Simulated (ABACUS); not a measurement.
## Energy of HfSeS along an even scaling of the cell

System: HfSeS (P3m1, 3 atoms in the cell).
Method: Kohn-Sham DFT of a periodic cell, PBE, PseudoDojo NC SR 0.4.1 PBE standard, no spin polarisation (ABACUS 3.10.1).

The 7 runs differ only in the geometry, by an even scaling of the cell at fixed fractional positions. The structure derives from a Materials Project entry.

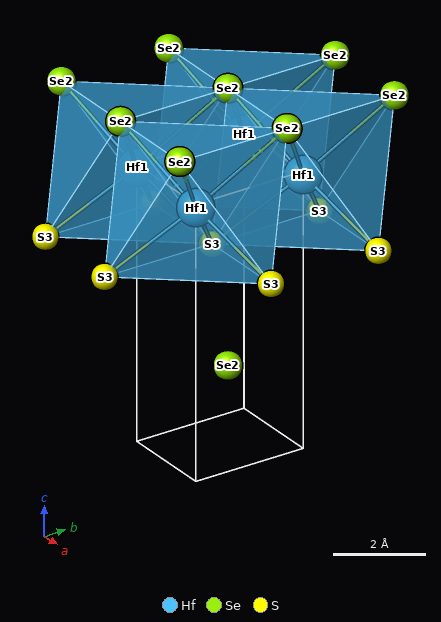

Figure 1. The structure of run 4 (polyhedral view of the cell of the calculation, seen slightly off an axis; polyhedra are completed across the faces of the cell; atoms are numbered from 1 in the order of the input).

### The input of run 4
```
INPUT_PARAMETERS
suffix              HfSeS
calculation         scf
basis_type          pw
pseudo_dir          ./
symmetry            1
dft_functional      pbe
ecutwfc             87
pseudo_rcut         10
nspin               1
nbands              21
ks_solver           dav
smearing_method     fd
smearing_sigma      0.00367493
scf_thr             1e-08
scf_nmax            100
mixing_type         broyden
mixing_beta         0.7
cal_force           1
cal_stress          1
kpar                4
```

### File STRU of run 4
```
ATOMIC_SPECIES
Hf 178.4900 Hf.upf
Se 78.9710 Se.upf
S 32.0600 S.upf

LATTICE_CONSTANT
1.8897261246

LATTICE_VECTORS
3.7020407655 0.0000000000 0.0000000000
-1.8510203828 3.2060613488 0.0000000000
0.0000000000 0.0000000000 6.2831612907

ATOMIC_POSITIONS
Direct

Hf
0.0
1
0.0000000000 0.0000000000 0.9881210900 1 1 1

Se
0.0
1
0.3333333333 0.6666666667 0.2424842600 1 1 1

S
0.0
1
0.6666666667 0.3333333333 0.7693946500 1 1 1
```

### File KPT of run 4
```
K_POINTS
0
Gamma
8 8 5 0 0 0
```

Command:
```bash
OMP_NUM_THREADS=1 mpirun -np 4 abacus > log
```

Run 5 differs from it as follows:
```diff
-3.7020407655 0.0000000000 0.0000000000
--1.8510203828 3.2060613488 0.0000000000
-0.0000000000 0.0000000000 6.2831612907
+3.7265583063 0.0000000000 0.0000000000
+-1.8632791532 3.2272941619 0.0000000000
+0.0000000000 0.0000000000 6.3247728430
```

### Results, with one run withheld

| run | volume per atom (Å³) | free energy per atom, from the lowest run given (meV) | pressure (GPa) | gap on the mesh (eV) |
| --- | --- | --- | --- | --- |
| 1 | 23.367 | 44.58 | 8.03 | 0.71 |
| 2 | 23.864 | 23.30 | 5.72 | 0.75 |
| 3 | 24.361 | 8.81 | 3.64 | 0.79 |
| 4 | 24.858 | 0.48 | 1.76 | 0.82 |
| 5 | 25.355 | ? | ? | ? |
| 6 | 25.853 | 0.00 | −1.50 | 0.88 |
| 7 | 26.350 | 6.85 | −2.90 | 0.91 |

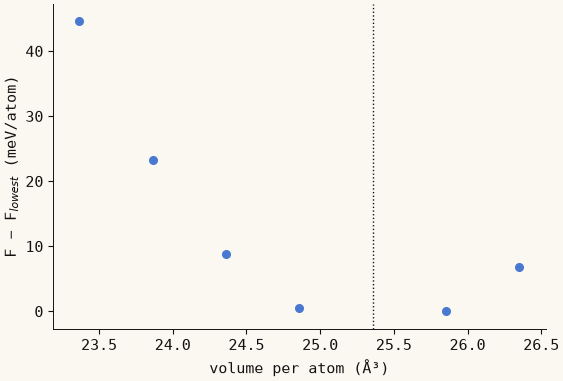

Figure 2. Free energy per atom of the runs given; the dotted line marks run 5.

Estimate the energy of run 5 from the others.

A cubic polynomial in V^(−2/3) (the Birch–Murnaghan form), fitted to the 6 runs given, misses them by under 0.01 meV per atom. With x = V^(−2/3) − 0.11778 Å⁻², it reads F = 1.939 + 4309.7 x + 1.0988e+06 x² + 2.3397e+05 x³ (meV per atom). At run 5 it gives −2.29 meV per atom, and the run itself gives −2.28. The slope of the fit gives a pressure −dF/dV of 0.05 GPa there, and the run prints 0.05 GPa. The fit has its minimum at 25.371 Å³ per atom, where V d²F/dV² gives 82.6 GPa. Cell shape and fractional positions are held, so this is the stiffness under even scaling; the relaxed bulk modulus wasn't computed and can be far lower in a crystal of layers, chains or molecules like this one. The gap on the mesh goes, without turning, from 0.71 eV in run 1 to 0.91 eV in run 7; run 5 has 0.85 eV. These are gaps of this functional on this mesh, which can miss the band edges; they aren't the measured gap.

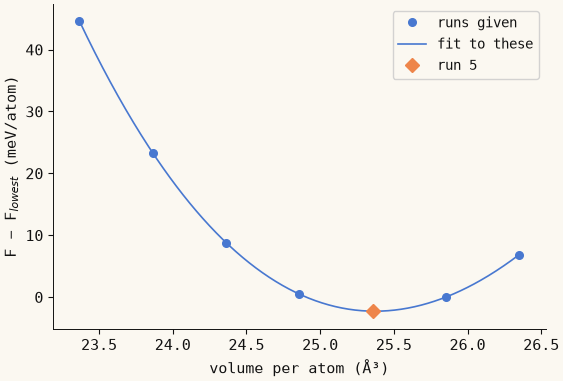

Figure 3. The fit and the withheld run.

### Some lines of the output (run 5)
```
[...]
 E_Fermi        0.5682000157         7.7307578173
 E_Fermi        0.5786574681         7.8730387570
 E_Fermi        0.5832671880         7.9357572137
 E_Fermi        0.5835678980         7.9398485823
 E_Fermi        0.5843035805         7.9498580567
 E_Fermi        0.5845178380         7.9527731797
 E_Fermi        0.5846466448         7.9545256852
 E_Fermi        0.5846358347         7.9543786066
 E_KS(sigma->0) -377.6946393886      -5138.7991997398
 E_Fermi        0.5846352207         7.9543702525
 final etot is -5138.7992044 eV
 EFERMI = 7.9543702525 eV
 TOTAL-PRESSURE: 0.494104 KBAR
 !FINAL_ETOT_IS -5138.7992044045195144 eV
```

Notes: Spin–orbit coupling is left out, which matters for Hf.

Cost: 7 timed runs behind this (PBE equation of state; inputs of 3 atoms) took 48 to 54 s of wall time each (median 50 s), on 4 MPI ranks of Intel Xeon Platinum 8259CL (Skylake/Cascade Lake). The hosts were shared, so the times are rough.
